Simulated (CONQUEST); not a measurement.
Converge calculation of SnSe

System: SnSe (4 atoms in the cell).
Method: Kohn-Sham DFT of a periodic cell, LDA, PseudoDojo NC LDA, no spin polarisation (CONQUEST 1.3).

The structure derives from an entry of the Crystallography Open Database. It belongs to a series of runs on one base structure; here: multisite_range = 14.

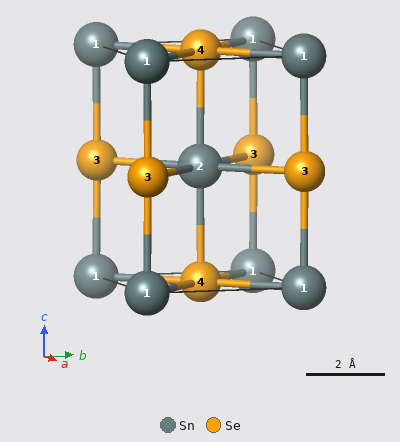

*The structure as given in the input (ball-and-stick view of the cell of the calculation, seen slightly off an axis; atoms are numbered from 1 in the order of the input).*

Near neighbours in the crystal (not all of them lie inside the picture): Sn has 6 Se at 2.99 to 3.03 Å; Se has 6 Sn at 2.99 to 3.03 Å.

Input:
```
IO.Title SnSe
IO.Coordinates coords.dat
IO.FractionalAtomicCoords T
IO.Iprint 2
IO.Iprint_init 1
General.NumberOfSpecies 2
General.PseudopotentialType hamann
AtomMove.TypeOfRun static
AtomMove.FullStress T
Grid.GridCutoff 120
DM.SolutionMethod diagon
Diag.MPMesh T
Diag.GammaCentred T
Diag.MPMeshX 5
Diag.MPMeshY 5
Diag.MPMeshZ 3
Diag.kT 0.00183747
minE.SCTolerance 1e-6
Basis.MultisiteSF T
Multisite.LFD T
Multisite.Smear T
SC.MaxIters 100
IO.AtomChargeOutput T
%block ChemicalSpeciesLabel
1 118.710 Sn
2 78.960 Se
%endblock
%block Sn
Atom.NumberOfSupports 9
Atom.MultisiteRange 14
Atom.LFDRange 14
%endblock
%block Se
Atom.NumberOfSupports 9
Atom.MultisiteRange 14
Atom.LFDRange 14
%endblock
```

Run as:
```bash
OMP_NUM_THREADS=1 Conquest
```

Output:
```
Simulation cell dimensions:     8.0442 a0 x     8.0442 a0 x    11.3762 a0

      Atomic coordinates (a0)
         Atom         X         Y         Z  Species
            1    0.0144    8.0156    0.0045        1
            2    4.0364    3.9935    5.6926        1
            3    0.0050    0.0182    5.7060        2
            4    4.0270    4.0403    0.0179        2

         Monkhorst-Pack mesh:   5 x   5 x   3 gamma-centred
        This calculation includes non-local pseudopotentials,
         with a maximum core radius of      7.49378415

    Job title: SnSe
    Job to be run: static calculation

    Ground state search:
      Support functions represented with PAO basis
      Multi-site SFs used with local filter diagonalisation
      Non-spin-polarised electrons
      Solving for the K matrix using diagonalisation
      Using Fermi-Dirac smearing

    Integration grid size:     40 x   40 x   60

    Integration grid spacing:  0.201 a0 x 0.201 a0 x 0.190 a0

    Number of species:  2
    --------------------------------------------------------
    |   #  mass (au)  Charge (e)  SF Rad (a0)  NSF  Label  |
    --------------------------------------------------------
    |   1    118.710      14.000       21.494    9  Sn     |
    |   2     78.960      16.000       20.366    9  Se     |
    --------------------------------------------------------

          PAOs are contracted to multi-site support functions
          SCF tolerance:                 0.00000100
          SCF iterations:               100

    LibXC version:  6. 2. 2
    Using the LDA functional Slater exchange
    Using the LDA functional Perdew & Wang

           radial cut-off to be used is taken to be max PAO cut-off radius for this species:    7.493784

           greatest ang. mom. for making density from PAOs:  2

           radial cut-off to be used is taken to be max PAO cut-off radius for this species:    6.366323

           greatest ang. mom. for making density from PAOs:  2
    Minimum blocs/proc is     1500. Maximum blocs/proc is     1500
    set_atom_dens: In set_atomic_density, electrons :      60.000000000000
 matrix_size & matrix_size_padH =           36          36
    Init_SFcoeff: Time for making initial multi-site SF coeffficients:        6698.02163800 ms

    Screened ion int: energy:    -303.078313995727 Ha

    new_SC_potl: Starting.  Tolerance:  0.10000E-05

    PulayMixSC: Starting Pulay mixing, A_up =  0.500 A_dn =  0.500
    PulayMixSC: Spin non-polarised calculation.
    Init_SFcoeff: Time for making initial multi-site SF coeffficients:        6447.94379900 ms
          Harris-Foulkes Energy            :      -399.555816481620809 Ha
          (TS=0 as O(N) or entropic contribution is negligible)
          DFT Total Energy                 :      -399.520748001081870 Ha
          Total number of electrons        :        60.000000000000476
    PulayMixSC: Pulay iteration     1 residual:              0.10926E-02
    Init_SFcoeff: Time for making initial multi-site SF coeffficients:        6448.32249100 ms
          Harris-Foulkes Energy            :      -399.540604342214465 Ha
          GroundState Energy (E-(1/2)TS)   :      -399.540604646263830 Ha
          Free Energy (E-TS)               :      -399.540604950313138 Ha
          DFT Total Energy                 :      -399.537157865709730 Ha
          Total number of electrons        :        60.000024773178950
    PulayMixSC: Pulay iteration     2 residual:              0.42096E-03
    Init_SFcoeff: Time for making initial multi-site SF coeffficients:        6369.07108200 ms
          Harris-Foulkes Energy            :      -399.539070006663451 Ha
          GroundState Energy (E-(1/2)TS)   :      -399.539070106292911 Ha
          Free Energy (E-TS)               :      -399.539070205922428 Ha
          DFT Total Energy                 :      -399.538819425477925 Ha
          Total number of electrons        :        60.000037127804987
    PulayMixSC: Pulay iteration     3 residual:              0.14804E-03
    Init_SFcoeff: Time for making initial multi-site SF coeffficients:        6293.69179700 ms
          Harris-Foulkes Energy            :      -399.538883984049107 Ha
          GroundState Energy (E-(1/2)TS)   :      -399.538884099268387 Ha
          Free Energy (E-TS)               :      -399.538884214487666 Ha
          DFT Total Energy                 :      -399.538879789602845 Ha
          Total number of electrons        :        60.000048726621536
    PulayMixSC: Pulay iteration     4 residual:              0.28132E-04
    Init_SFcoeff: Time for making initial multi-site SF coeffficients:        6272.21820300 ms
          Harris-Foulkes Energy            :      -399.538882891168669 Ha
          GroundState Energy (E-(1/2)TS)   :      -399.538883005001480 Ha
          Free Energy (E-TS)               :      -399.538883118834292 Ha
          DFT Total Energy                 :      -399.538882795730444 Ha
          Total number of electrons        :        60.000051750487359
    PulayMixSC: Pulay iteration     5 residual:              0.35437E-05
    Init_SFcoeff: Time for making initial multi-site SF coeffficients:        6308.78492300 ms
          Harris-Foulkes Energy            :      -399.538883114166197 Ha
          GroundState Energy (E-(1/2)TS)   :      -399.538883229116379 Ha
          Free Energy (E-TS)               :      -399.538883344066562 Ha
          DFT Total Energy                 :      -399.538883062682658 Ha
          Total number of electrons        :        60.000051944778853
    PulayMixSC: Pulay iteration     6 residual:              0.14771E-05
    Init_SFcoeff: Time for making initial multi-site SF coeffficients:        6268.44307400 ms
          Harris-Foulkes Energy            :      -399.538883026440089 Ha
          GroundState Energy (E-(1/2)TS)   :      -399.538883140898974 Ha
          Free Energy (E-TS)               :      -399.538883255357860 Ha
          DFT Total Energy                 :      -399.538883026432927 Ha
          Total number of electrons        :        60.000051970656060
    PulayMixSC: Pulay iteration     7 residual:              0.25666E-07
    PulayMixSC: Reached SCF tolerance of  0.25666E-07 after      7 iterations
      | Number of electrons      =        60.000052
      |* band energy as 2Tr[K.H] =       -65.054248469724868 Ha
      |  screened ion-ion energy =      -303.078313995727115 Ha
      |  Ha correction           =         0.751825271847492 Ha
      |  XC correction           =       -32.158145795651329 Ha
      | GS Energy as E-(1/2)TS   =      -399.538883140898974 Ha
      | Free Energy as E-TS      =      -399.538883255357860 Ha
      |* Harris-Foulkes energy   =      -399.538883026440089 Ha
      |* DFT total energy        =      -399.538883026432927 Ha
      |  estimated accuracy      =        -0.000000000007162 Ha

    force: Forces on atoms (Ha/a0)
    force:  Atom   X              Y              Z
    force:     1   0.0000565449  -0.0000764420   0.0000301558
    force:     2   0.0000565449  -0.0000764420   0.0000301558
    force:     3   0.0000341327   0.0000767497   0.0000071156
    force:     4   0.0000341327   0.0000767497   0.0000071156

    force: Maximum force :        0.00007675(Ha/a0) on atom         4 in y direction
    force: Force Residual:        0.00009235 Ha/a0
    force: Total stress:          1.92128368     0.00202452    -0.00429147 GPa
                             0.00203087     1.92647593    -0.00602357
                            -0.00429156    -0.00602327     3.52025108
    force: Average pressure:     -2.45600357 GPa

    force: Finished force
    get_E_and_F: Change in energy during last step of electronic optimisation:  0.87726E-07

    BIBLIOGRAPHY: Please consider citing the following references in the conquest.bib file

    CONQUEST:         Bowler2002pt, Miyazaki2004, Nakata2020
    Basis:            Bowler2019, Nakata2014, Nakata2015
    DM:               Bowler:2006xr
    Pseudopotentials: Hamann2013, Bowler2019
    XC references from LibXC:
      P. A. M. Dirac.,  Math. Proc. Cambridge Philos. Soc. 26, 376 (1930)
```

Results in brief:

```json
{"quantity": "outcome", "value": "converged"}
{"quantity": "space group (tolerance 0.01 Å)", "value": "P1 (1)"}
{"quantity": "electrons treated", "value": "60"}
{"quantity": "free energy", "value": "−10872.0069 eV"}
{"quantity": "Fermi energy of the self-consistent step", "value": "−4.092 eV"}
{"quantity": "gap on the k-point mesh", "value": "0.98 eV"}
{"quantity": "pressure", "value": "−2.46 GPa"}
{"quantity": "largest force (length of the vector)", "value": "0.005 eV/Å"}
{"quantity": "hardware", "value": "1 thread of AMD EPYC (Zen 3), 24 GiB of memory available, shared host"}
{"quantity": "wall time", "value": "2.3 min"}
{"quantity": "peak memory", "value": "0.75 GiB"}
```
